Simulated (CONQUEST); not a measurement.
## Energy of RuSi along an even scaling of the cell

System: RuSi (Pm-3m, 2 atoms in the cell).
Method: Kohn-Sham DFT of a periodic cell, PBEsol, PseudoDojo NC PBEsol, no spin polarisation (CONQUEST 1.3).

The 7 runs differ only in the geometry, by an even scaling of the cell at fixed fractional positions. The structure derives from a Materials Project entry.

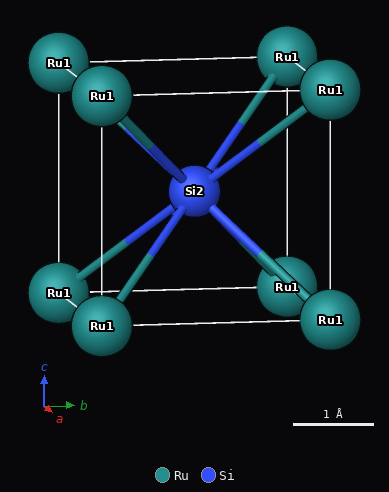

Figure 1. The structure of run 4 (ball-and-stick view of the cell of the calculation, seen slightly off an axis; atoms are numbered from 1 in the order of the input). An atom can appear more than once, as a periodic image.

**Input of run 4**
```
IO.Title SiRu
IO.Coordinates coords.dat
IO.FractionalAtomicCoords T
IO.Iprint 2
IO.Iprint_init 1
General.NumberOfSpecies 2
General.PseudopotentialType hamann
AtomMove.TypeOfRun static
AtomMove.FullStress T
Grid.PointsAlongX 32
Grid.PointsAlongY 32
Grid.PointsAlongZ 32
DM.SolutionMethod diagon
Diag.MPMesh T
Diag.GammaCentred T
Diag.MPMeshX 9
Diag.MPMeshY 9
Diag.MPMeshZ 9
Diag.kT 0.00183747
minE.SCTolerance 1e-6
SC.MaxIters 100
IO.AtomChargeOutput T
%block ChemicalSpeciesLabel
1 101.070 Ru
2 28.090 Si
%endblock
```

Command:
```bash
OMP_NUM_THREADS=1 Conquest
```

Lattice vectors (Å) and fractional positions of run 4:
```
   2.916124    0.000000    0.000000
   0.000000    2.916124    0.000000
   0.000000    0.000000    2.916124
Ru  0.000000  0.000000  0.000000
Si  0.500000  0.500000  0.500000
```

Run 5 has the same physical settings and fractional positions; its lattice vectors (Å) are:
```
   2.935437    0.000000    0.000000
   0.000000    2.935437    0.000000
   0.000000    0.000000    2.935437
```

**Results, with one run withheld**

```tsv
run	volume per atom (Å³)	free energy per atom, from the lowest run given (meV)	pressure (GPa)
1	11.655	64.63	24.51
2	11.903	32.28	17.06
3	12.151	11.50	9.84
4	12.399	0.00	4.88
5	12.647	?	?
6	12.895	3.35	−5.62
7	13.143	15.39	−10.42
```

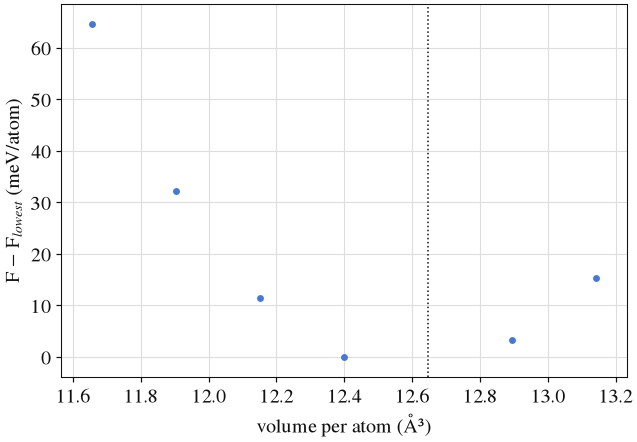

Figure 2. Free energy per atom of the runs given; the dotted line marks run 5.

What should run 5 give?

A cubic polynomial in V^(−2/3) (the Birch–Murnaghan form), fitted to the 6 runs given, misses them by at most 0.20 meV per atom. With x = V^(−2/3) − 0.18727 Å⁻², it reads F = 2.025 + 3455.9 x + 6.929e+05 x² + 2.5097e+06 x³ (meV per atom). At run 5 it gives −2.14 meV per atom, and the run itself gives −2.71. The slope of the fit gives a pressure −dF/dV of −1.09 GPa there, and the run prints −1.56 GPa. The two needn't agree exactly: the fit is approximate, and the printed stress carries an error of its own. The fit has its minimum at 12.594 Å³ per atom, where V d²F/dV² gives 260 GPa: the bulk modulus at this level, since symmetry fixes the shape and the positions. The fit misses that run by 0.57 meV per atom.

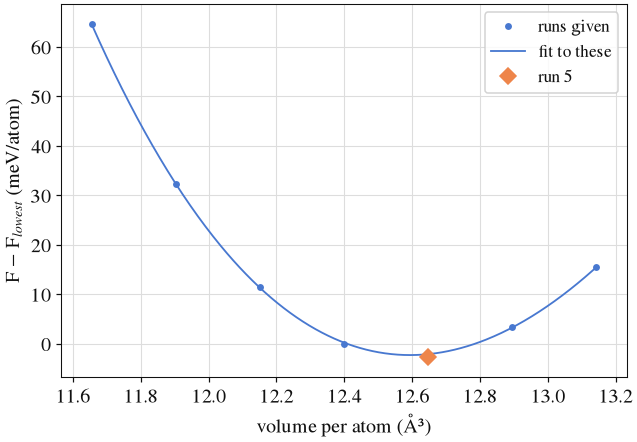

Figure 3. The fit and the withheld run.

**Some lines of the output (run 5)**
```
[...]
          DFT Total Energy                 :      -105.237729642076545 Ha
          Free Energy (E-TS)               :      -105.291304157435576 Ha
          DFT Total Energy                 :      -105.288235628859582 Ha
          Free Energy (E-TS)               :      -105.290294856707376 Ha
          DFT Total Energy                 :      -105.290133406506456 Ha
          Free Energy (E-TS)               :      -105.290277101163227 Ha
          DFT Total Energy                 :      -105.290156643022556 Ha
          Free Energy (E-TS)               :      -105.290276452390842 Ha
          DFT Total Energy                 :      -105.290156797970724 Ha
          Free Energy (E-TS)               :      -105.290276924269747 Ha
          DFT Total Energy                 :      -105.290157258636455 Ha
      | Free Energy as E-TS      =      -105.290276924269747 Ha
      |* DFT total energy        =      -105.290157258636455 Ha
    force: Average pressure:     -1.55531431 GPa
```

Notes: With a small basis of atomic orbitals these values can differ much from converged plane-wave results.

Run times: 7 timed runs behind this (PBEsol equation of state) took 58 to 74 s of wall time each (median 67 s), on one thread of Intel Xeon 6975P-C (Granite Rapids). The hosts were shared, so the times are rough.
